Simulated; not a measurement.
# Geometry relaxation of Zr$_{8}$O$_{17}$ (charge −2) (part 3 of 3)

Zr$_{8}$O$_{17}$ (defect cell, 25 atoms in the cell, total charge −2); DFT PBE, scalar-relativistic, plane waves, PAW, no spin polarisation; cutoff 420 eV, 2×2×2 k-mesh, Gaussian smearing of 0.02 eV. The structure derives from a Materials Project entry. It belongs to a series of runs on one base structure; here: O_i, charge -2, atoms relaxed at the host's cell.

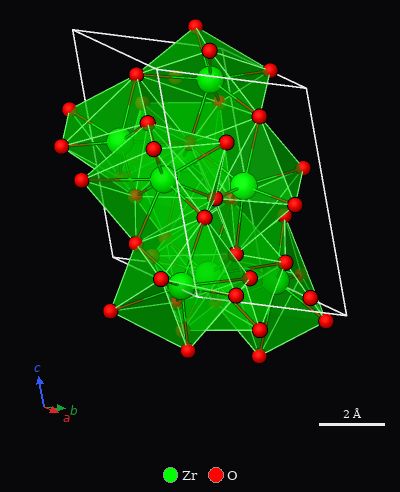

Figure 1. The geometry at step 10 of the log (polyhedral view of the cell of the calculation, seen slightly off an axis; polyhedra are completed across the faces of the cell).

Trajectory as extended XYZ (Å, eV, eV/Å), 8 of the 17 frames kept, from step=1 to step=17
```
25
Lattice="-4.2974 0.0000 -5.2918 5.1896 5.2421 -0.0120 5.1896 -5.2421 -0.0120" Properties=species:S:1:pos:R:3:forces:R:3 step=1 energy=-43125.99262
Zr    3.9048   -0.1736   -1.1162   -0.7601   0.0261   0.0899
Zr    9.1382   -0.1657   -1.0567   -0.2367  -0.0759   0.2725
Zr    4.3164   -2.3792   -3.7439   -0.4078   0.2284  -0.1451
Zr    4.4977    2.8210   -3.8353   -0.5230   0.4076   0.2541
Zr    1.6882   -2.8132   -1.5500    0.1219  -0.0891   0.0174
Zr    1.6242    2.4398   -1.5203    0.3396  -0.0432   0.3364
Zr   -3.0643    0.2244   -4.2435    0.3750   0.2768   0.1387
Zr    2.1068    0.2822   -4.1876    0.3480  -0.0168  -0.1389
O     5.6198    0.9145   -0.8364    0.4799   0.4297   0.0588
O     0.4828    0.9086   -0.8102   -0.1226  -0.2214  -0.0645
O     0.9855   -3.4380   -3.5412   -0.1033  -0.1626   0.1984
O     0.9186    1.8254   -3.4538   -0.1391  -0.1064   0.0143
O    -1.4776    1.3830   -5.1919    0.5971  -0.0774  -0.1083
O     3.7199    1.3640   -5.2050    0.1138  -0.1057  -0.1787
O     2.7354   -1.2060   -2.7711   -0.3912  -0.2401   0.0430
O     3.1333    4.0109   -2.6360    2.0350  -1.0427  -1.0511
O     3.2590   -3.9379   -2.5653    0.1979   0.0590   0.0445
O     3.2593    1.3191   -2.5583    0.1888   0.2997  -0.1576
O     2.3114   -1.3361   -0.0848   -0.3380  -0.0678   0.0567
O     7.4992   -1.3379   -0.0780   -0.2072   0.1117   0.1977
O     4.8823   -1.8518   -1.6885    0.3459  -0.4872  -0.2152
O     5.1890    3.5360   -1.8772    0.6001  -0.1211   0.2708
O     5.5312   -0.8543   -4.5379   -0.0974  -0.0014   0.0005
O     0.3679   -0.8016   -4.4703    0.1176   0.1360   0.0896
O     6.9102   -0.8889   -2.5055   -2.5372   0.8843  -0.0240
25
Lattice="-4.2974 0.0000 -5.2918 5.1896 5.2421 -0.0120 5.1896 -5.2421 -0.0120" Properties=species:S:1:pos:R:3:forces:R:3 step=3 energy=-43127.55291
Zr    3.8694   -0.2043   -1.1202    1.2830  -0.0300   0.0490
Zr    9.1262   -0.2452   -1.0842   -0.1333  -0.4576  -1.5293
Zr    4.2666   -2.3332   -3.7593    1.3490  -0.2768   0.6897
Zr    4.5063    2.8784   -3.8251   -0.6361   0.9387   0.9619
Zr    1.7508   -2.8648   -1.5264   -0.8368  -0.0959  -0.1682
Zr    1.6477    2.4440   -1.5080   -0.1483   2.2472  -2.3379
Zr   -3.0450    0.2824   -4.2326   -0.7950  -2.4344   3.0419
Zr    2.1531    0.3384   -4.1825   -0.8385   0.3035  -0.2917
O     5.6406    0.9464   -0.8099    0.0731   0.1523   0.5670
O     0.4899    0.8531   -0.8486    0.5344   0.5164   0.2065
O     0.9320   -3.4850   -3.4588    1.0091  -0.0418  -0.3223
O     0.8615    1.8048   -3.4288    0.5286  -0.1989  -0.0930
O    -1.3447    1.3794   -5.2139   -0.8902   0.4255   0.0677
O     3.8121    1.3467   -5.2239   -0.6590  -0.0564   0.0488
O     2.6344   -1.2332   -2.7659    0.9714   0.5641  -0.1358
O     3.1733    3.9353   -2.7465    5.0497  -1.7049  -0.7361
O     3.3323   -3.9458   -2.5628   -0.2860   0.3780  -0.5334
O     3.3279    1.3719   -2.5713   -0.5522  -1.2763   0.1916
O     2.2355   -1.3419   -0.0648    0.8409   0.2343  -0.6442
O     7.4187   -1.3012   -0.0528    0.3293  -0.5508   0.2880
O     4.8756   -1.9115   -1.7043   -1.3278  -0.1054   0.7515
O     5.2996    3.5155   -1.8322    0.0866   0.0897   0.4669
O     5.5100   -0.8313   -4.5415   -1.0392  -0.7182  -0.8396
O     0.3969   -0.7431   -4.4554   -0.1252  -0.1818  -0.4684
O     6.6687   -0.8112   -2.5450   -3.7881   2.2794   0.7688
25
Lattice="-4.2974 0.0000 -5.2918 5.1896 5.2421 -0.0120 5.1896 -5.2421 -0.0120" Properties=species:S:1:pos:R:3:forces:R:3 step=6 energy=-43131.32336
Zr    4.0615   -0.1714   -1.1600    0.9517   0.1179  -0.3328
Zr    9.1748   -0.2569   -1.1885    0.5721   0.0098   0.0155
Zr    4.2934   -2.4231   -3.7733    0.2482  -0.1445  -0.1606
Zr    4.5405    2.8836   -3.8542    0.3128  -0.1741  -0.2072
Zr    1.8041   -2.8100   -1.5428    0.0228  -0.0612   0.0903
Zr    1.5391    2.5759   -1.5444   -0.4446   0.3117  -0.1665
Zr   -3.1508    0.0853   -4.0761   -0.4753  -0.3033   0.2667
Zr    2.1904    0.3534   -4.1694   -0.0019   0.1588   0.0692
O     5.6473    1.1552   -0.6672   -0.0900   0.2834   0.1300
O     0.5187    0.8375   -0.8044    0.0434  -0.1074   0.1520
O     1.0526   -3.4016   -3.5187    0.1917  -0.0740  -0.2243
O     0.9216    1.8547   -3.4120    0.1028  -0.0591   0.0541
O    -1.4260    1.3759   -5.1842   -0.1817   0.2878   0.1616
O     3.7935    1.3322   -5.2067    0.0053   0.0490   0.0944
O     2.8018   -1.1894   -2.8148    0.2430  -0.0486   0.0098
O     3.1383    3.8791   -2.8150   -0.5476   0.2475   0.1661
O     3.3028   -4.0210   -2.5947   -0.3036  -0.1510   0.1116
O     3.3290    1.3268   -2.5579   -0.0883  -0.2414  -0.0805
O     2.3775   -1.3111   -0.1234    0.1087  -0.0446   0.0896
O     7.4615   -1.3016   -0.1009    0.1301   0.0964  -0.1170
O     4.6797   -2.1564   -1.5030   -0.3957  -0.2985   0.4358
O     5.3604    3.5744   -1.9060   -0.3286   0.1394  -0.1838
O     5.5146   -1.0118   -4.6790    0.2566  -0.0653  -0.4528
O     0.4631   -0.7434   -4.4805   -0.1118  -0.0100  -0.0935
O     6.1498   -0.5917   -2.3878   -0.2192   0.0813   0.1717
25
Lattice="-4.2974 0.0000 -5.2918 5.1896 5.2421 -0.0120 5.1896 -5.2421 -0.0120" Properties=species:S:1:pos:R:3:forces:R:3 step=8 energy=-43132.00617
Zr    4.2199   -0.1705   -1.2135    0.0251   0.1410   0.0220
Zr    9.2011   -0.3007   -1.2332    0.0062  -0.0869  -0.1310
Zr    4.3598   -2.4113   -3.7861    0.0020   0.0613  -0.0720
Zr    4.5649    2.9338   -3.9167    0.1747  -0.0003  -0.0933
Zr    1.8731   -2.7515   -1.5405   -0.0869   0.0211  -0.0153
Zr    1.4586    2.5396   -1.4323   -0.0368  -0.0004   0.0560
Zr   -3.1984    0.0660   -4.0934   -0.0367   0.0898   0.0516
Zr    2.2391    0.3943   -4.1347    0.0457   0.0421   0.0121
O     5.6993    1.2556   -0.6529    0.0136  -0.0334  -0.0357
O     0.5575    0.7554   -0.7793   -0.0226  -0.0222   0.0058
O     1.0739   -3.3958   -3.5741   -0.0133  -0.1076  -0.0058
O     0.9035    1.8274   -3.3049   -0.0278  -0.0391   0.0248
O    -1.4946    1.4929   -5.1552   -0.0889   0.0285   0.0065
O     3.8221    1.3374   -5.1710   -0.0148   0.0639   0.0461
O     2.8989   -1.2171   -2.8406    0.0515  -0.1502   0.0140
O     3.0028    3.8590   -2.8190   -0.0566   0.1091  -0.0367
O     3.2410   -4.0644   -2.5655   -0.0072   0.0181   0.0748
O     3.3391    1.3012   -2.5455   -0.0226  -0.0562   0.0244
O     2.3950   -1.2673   -0.1237    0.0048   0.0178   0.0269
O     7.4813   -1.1979   -0.1707    0.0112   0.0019  -0.0465
O     4.6090   -2.2658   -1.1998    0.1119  -0.0571   0.1489
O     5.3674    3.6175   -2.0454   -0.0442  -0.0262   0.0648
O     5.6375   -1.1800   -4.8213    0.1378  -0.0506   0.0032
O     0.4872   -0.6524   -4.4826   -0.0936   0.0809  -0.0311
O     5.8002   -0.6611   -2.4629   -0.0321  -0.0460  -0.1154
25
Lattice="-4.2974 0.0000 -5.2918 5.1896 5.2421 -0.0120 5.1896 -5.2421 -0.0120" Properties=species:S:1:pos:R:3:forces:R:3 step=10 energy=-43132.16471
Zr    4.2100   -0.1652   -1.1753   -0.0162  -0.0360  -0.0366
Zr    9.2145   -0.3186   -1.3053    0.0367   0.0294   0.0118
Zr    4.3843   -2.3635   -3.8654    0.0160  -0.0021  -0.0419
Zr    4.6449    2.9649   -4.0157    0.0162  -0.0373   0.0178
Zr    1.8476   -2.7647   -1.5513    0.0047  -0.0155   0.0172
Zr    1.4546    2.5296   -1.4136   -0.1418   0.0176  -0.0631
Zr   -3.1885    0.0571   -4.1345    0.0086  -0.0422  -0.0304
Zr    2.2394    0.4143   -4.0936    0.0098   0.0144  -0.0305
O     5.6982    1.2121   -0.6727   -0.0199   0.0054   0.0354
O     0.5523    0.7298   -0.8188   -0.0315   0.0013  -0.0330
O     1.0540   -3.4737   -3.5496    0.0025   0.0052  -0.0045
O     0.8810    1.8494   -3.2842    0.0333   0.0166  -0.0330
O    -1.5520    1.5070   -5.1599   -0.0038  -0.0215   0.0629
O     3.7805    1.3721   -5.1559   -0.0006   0.0063  -0.0356
O     2.9348   -1.2823   -2.8453   -0.0307   0.0289  -0.0506
O     3.0054    3.8840   -2.8949    0.0175   0.0046  -0.0119
O     3.2773   -4.0161   -2.5351    0.0233   0.0487   0.0095
O     3.2785    1.2654   -2.4961    0.0071  -0.0294   0.0428
O     2.4089   -1.2343   -0.1907   -0.0022   0.0205  -0.0428
O     7.5218   -1.1720   -0.2025    0.0027   0.0376   0.0654
O     4.7252   -2.2177   -0.8222    0.0351  -0.0268   0.0971
O     5.3550    3.5731   -2.0829    0.0115  -0.0359  -0.0076
O     5.7104   -1.2246   -4.9047   -0.0151   0.0133   0.0545
O     0.4180   -0.4999   -4.3807    0.0185   0.0224   0.0040
O     5.6830   -0.7816   -2.5138    0.0181  -0.0254   0.0028
25
Lattice="-4.2974 0.0000 -5.2918 5.1896 5.2421 -0.0120 5.1896 -5.2421 -0.0120" Properties=species:S:1:pos:R:3:forces:R:3 step=12 energy=-43132.09108 accepted=F
Zr    4.1434   -0.2311   -1.1017    0.1411   0.1346  -0.1547
Zr    9.2701   -0.2861   -1.3602    0.0698   0.2227   0.2242
Zr    4.3965   -2.2540   -3.9498    0.3019   0.1004   0.1845
Zr    4.6318    2.8906   -3.9730    0.0862  -0.3854   0.2073
Zr    1.8248   -2.8357   -1.5580   -0.0092  -0.3303  -0.2948
Zr    1.3805    2.6413   -1.5080    0.3169  -0.5790   0.3133
Zr   -2.9453    0.1781   -4.2984   -0.8272   0.0083   0.5602
Zr    2.1895    0.4133   -4.0707    0.0177   0.1178   0.0883
O     5.6656    1.1185   -0.6789   -0.0400  -0.1609   0.0344
O     0.6480    0.7375   -1.0295   -0.0563  -0.0089  -0.0045
O     1.0266   -3.5944   -3.5022    0.0942  -0.0499   0.0931
O     0.9319    1.9643   -3.4130    0.0652  -0.1419  -0.1417
O    -1.5821    1.4787   -5.1289    0.6104   0.3879  -0.4964
O     3.7269    1.3612   -5.1947   -0.0197   0.0848   0.1024
O     2.9090   -1.3004   -2.8644   -0.1587   0.0597   0.0633
O     2.9888    3.9715   -2.9417   -0.0383  -0.0190   0.0588
O     3.3604   -3.9361   -2.5623    0.0033  -0.0199   0.1443
O     3.3007    1.2525   -2.5044   -0.0574   0.0516  -0.0825
O     2.4112   -1.2736   -0.2423   -0.0319   0.0199   0.0062
O     7.5950   -1.1837   -0.2300   -0.1512  -0.0981  -0.1229
O     4.7768   -2.2538   -0.5229    0.1251   0.0386  -0.2402
O     5.2834    3.4387   -2.0026    0.0676   0.0735   0.0334
O     5.7283   -0.9785   -4.8359   -0.0914  -0.0305  -0.0398
O     0.3239   -0.4657   -4.2314   -0.0339   0.1526  -0.0014
O     5.5534   -1.0087   -2.3599   -0.3839   0.3716  -0.5344
25
Lattice="-4.2974 0.0000 -5.2918 5.1896 5.2421 -0.0120 5.1896 -5.2421 -0.0120" Properties=species:S:1:pos:R:3:forces:R:3 step=15 energy=-43132.21691
Zr    4.1438   -0.2205   -1.1162    0.0062  -0.0188  -0.0141
Zr    9.2585   -0.2797   -1.3399    0.0000   0.0025   0.0096
Zr    4.4115   -2.2444   -3.9176    0.0121   0.0017   0.0156
Zr    4.6304    2.8953   -3.9703   -0.0024   0.0004  -0.0070
Zr    1.8256   -2.8363   -1.5618    0.0059   0.0088  -0.0020
Zr    1.4217    2.5993   -1.4837   -0.0120  -0.0100  -0.0053
Zr   -2.9942    0.1678   -4.2571    0.0157   0.0073  -0.0190
Zr    2.1891    0.4082   -4.0777   -0.0007  -0.0034   0.0079
O     5.6848    1.0990   -0.6899    0.0030  -0.0104  -0.0058
O     0.6391    0.7370   -0.9843    0.0022  -0.0111  -0.0041
O     1.0296   -3.5834   -3.4997    0.0008   0.0004   0.0083
O     0.9324    1.9393   -3.3954   -0.0021   0.0010  -0.0009
O    -1.5428    1.4973   -5.1657   -0.0031   0.0045   0.0039
O     3.7451    1.3657   -5.1884   -0.0037  -0.0071  -0.0061
O     2.8763   -1.2972   -2.8559    0.0027  -0.0023  -0.0064
O     2.9736    3.9632   -2.9150    0.0027   0.0016   0.0093
O     3.3552   -3.9416   -2.5558   -0.0103   0.0023   0.0001
O     3.3008    1.2657   -2.5246    0.0055   0.0047   0.0016
O     2.4108   -1.2768   -0.2248   -0.0056   0.0002   0.0072
O     7.5770   -1.1792   -0.2223    0.0093   0.0024   0.0025
O     4.8023   -2.2353   -0.5659    0.0106   0.0171   0.0066
O     5.2920    3.4590   -2.0103    0.0013  -0.0071  -0.0021
O     5.7385   -1.0206   -4.8613   -0.0101   0.0186  -0.0096
O     0.3175   -0.4618   -4.2458   -0.0110  -0.0016   0.0117
O     5.5205   -0.9756   -2.4355   -0.0173  -0.0018  -0.0018
25
Lattice="-4.2974 0.0000 -5.2918 5.1896 5.2421 -0.0120 5.1896 -5.2421 -0.0120" Properties=species:S:1:pos:R:3:forces:R:3 step=17 energy=-43132.21863
Zr    4.1331   -0.2280   -1.1087    0.0036  -0.0044   0.0024
Zr    9.2647   -0.2719   -1.3449   -0.0025  -0.0029   0.0038
Zr    4.4158   -2.2296   -3.9226    0.0017   0.0082   0.0018
Zr    4.6275    2.8857   -3.9613    0.0023   0.0039  -0.0020
Zr    1.8216   -2.8464   -1.5640    0.0003  -0.0005   0.0010
Zr    1.4255    2.6048   -1.4922    0.0008  -0.0009   0.0009
Zr   -2.9731    0.1799   -4.2700    0.0014  -0.0015   0.0012
Zr    2.1795    0.4035   -4.0760   -0.0038  -0.0013  -0.0003
O     5.6866    1.0720   -0.6948    0.0033   0.0026  -0.0017
O     0.6539    0.7370   -1.0083    0.0008   0.0015   0.0018
O     1.0278   -3.5998   -3.4900   -0.0001   0.0022   0.0009
O     0.9437    1.9533   -3.4129    0.0018  -0.0008  -0.0061
O    -1.5362    1.5005   -5.1768    0.0021  -0.0027   0.0026
O     3.7426    1.3652   -5.1957    0.0015   0.0010  -0.0001
O     2.8621   -1.2998   -2.8586   -0.0055   0.0019   0.0027
O     2.9637    3.9740   -2.9108   -0.0011   0.0013  -0.0042
O     3.3676   -3.9280   -2.5605   -0.0039   0.0005   0.0021
O     3.3069    1.2656   -2.5340   -0.0040   0.0009  -0.0011
O     2.4106   -1.2853   -0.2247   -0.0040  -0.0031  -0.0031
O     7.5861   -1.1795   -0.2257    0.0018   0.0035   0.0017
O     4.8288   -2.2279   -0.5263   -0.0027   0.0002  -0.0006
O     5.2801    3.4403   -1.9965    0.0023  -0.0024   0.0001
O     5.7406   -0.9891   -4.8572   -0.0022  -0.0020  -0.0039
O     0.2917   -0.4512   -4.2185    0.0043   0.0000  -0.0016
O     5.4880   -1.0009   -2.4339    0.0019  -0.0051   0.0017
```

Key numbers

```tsv
quantity	value
outcome	converged
electrons treated	200
free energy	−43132.2186 eV
Fermi energy	12.632 eV
gap on the k-point mesh	3.34 eV
final volume	288.46 Å³
largest force (length of the vector) at the end	0.009 eV/Å
hardware	8 threads of Arm Neoverse V2, 24 GiB of memory available, shared host
wall time	66 s (CPU time 8.3 min)
peak memory	1 GiB
```
